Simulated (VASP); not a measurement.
# Density-of-states run of CoSi2

The run: density-of-states run of CoSi2 (Fm-3m, 3 atoms in the cell). Method and program: Kohn-Sham DFT of a periodic cell, optB86b-vdW, DFT+U, VASP PAW PBE potentials, gw, light, spin-polarised (VASP 6.6.1).

The structure derives from an entry of the Crystallography Open Database. It belongs to a series of runs on one base structure; here: volume scaled by 1.25.

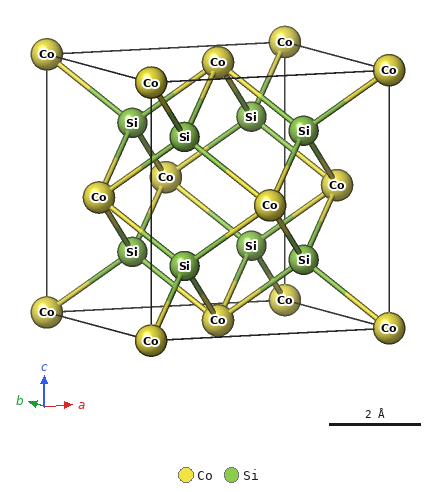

Fig. 1: The structure (ball-and-stick view of the cell 4 times as large as that of the calculation, set on its symmetry axes, seen slightly off an axis). Near neighbours in the crystal (not all of them lie inside the picture): Co has 8 Si at 2.50 Å; Si has 4 Co at 2.50 Å.

## INCAR
```
AGGAC = 0.000000
ENCUT = 550.000000
PARAM1 = 0.123400
PARAM2 = 1.000000
SIGMA = 0.050000
EDIFF = 1.00e-06
ALGO = Normal
GGA = MK
PREC = Accurate
ISIF = 2
ISMEAR = -5
ISPIN = 2
LDAUPRINT = 1
LDAUTYPE = 2
LMAXMIX = 4
LORBIT = 11
NELM = 150
MAGMOM = 3*0.0000
LASPH = .TRUE.
LCHARG = .FALSE.
LUSE_VDW = .TRUE.
LWAVE = .FALSE.
LREAL = .FALSE.
LDAU = .TRUE.
LDAUL = 2 -1
LDAUU = 2.000 0.000
LDAUJ = 0.500 0.000
```

## KPOINTS
```
KPOINTS created by Atomic Simulation Environment
0
Gamma
9 9 9
0 0 0
```

## POSCAR
```
CoSi2
1.0
    0.0000000000      2.8847880500      2.8847880500
    2.8847880500      0.0000000000      2.8847880500
    2.8847880500      2.8847880500      0.0000000000
Co Si
1 2
Direct
    0.0000000000      0.0000000000      0.0000000000
    0.7500000000      0.7500000000      0.7500000000
    0.2500000000      0.2500000000      0.2500000000
```

Launch command:
```bash
python run.py
```

## OSZICAR
```
N       E                     dE             d eps       ncg     rms          rms(c)
DAV:   1     0.977485175272E+02    0.97749E+02   -0.78400E+03  1800   0.139E+03
DAV:   2    -0.689502474220E+01   -0.10464E+03   -0.96735E+02  1824   0.303E+02
DAV:   3    -0.128951565227E+02   -0.60001E+01   -0.56653E+01  2540   0.792E+01
DAV:   4    -0.131684511931E+02   -0.27329E+00   -0.26948E+00  2448   0.152E+01
DAV:   5    -0.131798789084E+02   -0.11428E-01   -0.11290E-01  2640   0.325E+00    0.116E+01
DAV:   6    -0.179698237184E+02   -0.47899E+01   -0.38512E+01  2556   0.145E+02    0.231E+01
DAV:   7    -0.121616591407E+02    0.58082E+01   -0.16285E+01  2612   0.113E+02    0.206E+00
DAV:   8    -0.121669927953E+02   -0.53337E-02   -0.94813E-01  2532   0.106E+01    0.175E+00
DAV:   9    -0.121423849127E+02    0.24608E-01   -0.12752E-01  2400   0.781E+00    0.525E-01
DAV:  10    -0.121421611117E+02    0.22380E-03   -0.74656E-03  2784   0.147E+00    0.126E-01
DAV:  11    -0.121422279725E+02   -0.66861E-04   -0.51664E-04  2804   0.367E-01    0.609E-02
DAV:  12    -0.121422708918E+02   -0.42919E-04   -0.50069E-05  2200   0.677E-02    0.335E-02
DAV:  13    -0.121422637292E+02    0.71626E-05   -0.83051E-06  2144   0.404E-02    0.118E-02
DAV:  14    -0.121422460625E+02    0.17667E-04   -0.93141E-06  2724   0.448E-02    0.630E-03
DAV:  15    -0.121422462520E+02   -0.18955E-06   -0.33674E-07  1364   0.603E-03
   1 F= -.12142246E+02 E0= -.12142246E+02  d E =0.000000E+00  mag=    -0.0000
```

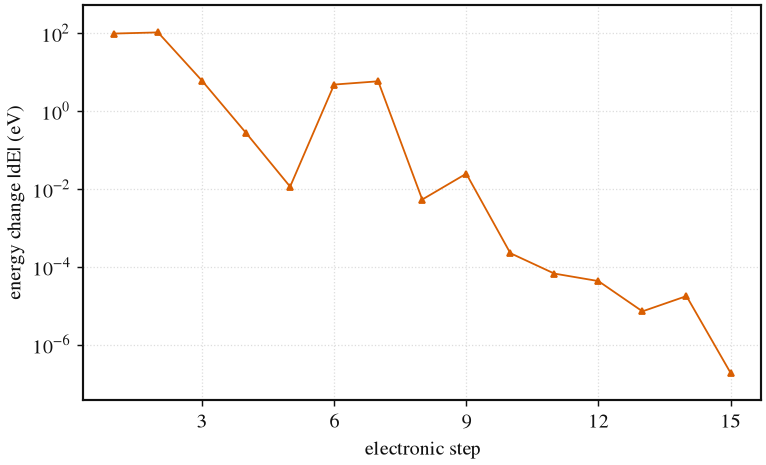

Fig. 2: Convergence of the self-consistent field: energy change |dE| against the electronic step. It takes 15 electronic steps. The density is held fixed in the first few steps, and dE rises again when its update begins.

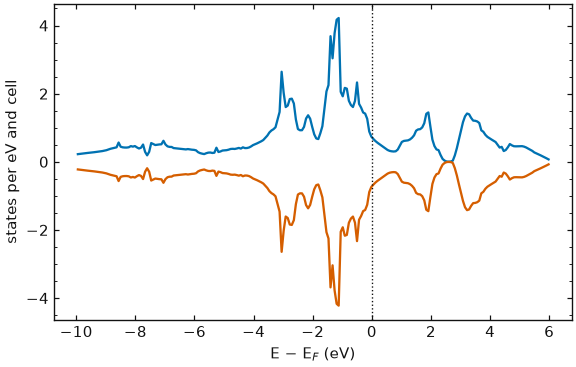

Fig. 3: Density of states from the levels on the mesh of the run, whose fine structure reflects that mesh, with energies from the Fermi level of the run (spin down drawn downwards). At the top of the window the curve may fall because the computed bands end.

## Key numbers

- outcome: converged
- space group (tolerance 0.01 Å): Fm-3m (225)
- electrons treated: 17
- free energy: −12.1422 eV
- Fermi energy of the self-consistent step: 5.741 eV
- gap on the k-point mesh: none (metallic)
- net moment of the cell: 0.00 μB
- pressure: −23.55 GPa
- largest force (length of the vector): under 0.001 eV/Å
- hardware: 1 thread of Intel Xeon @ 2.50GHz (Skylake/Cascade Lake), 64 GiB of memory available, shared host
- wall time: 1.8 min
- peak memory: 0.43 GiB

## Remarks

The cell is under a tension of 24 GPa at this level, so it is not at its volume of zero pressure.
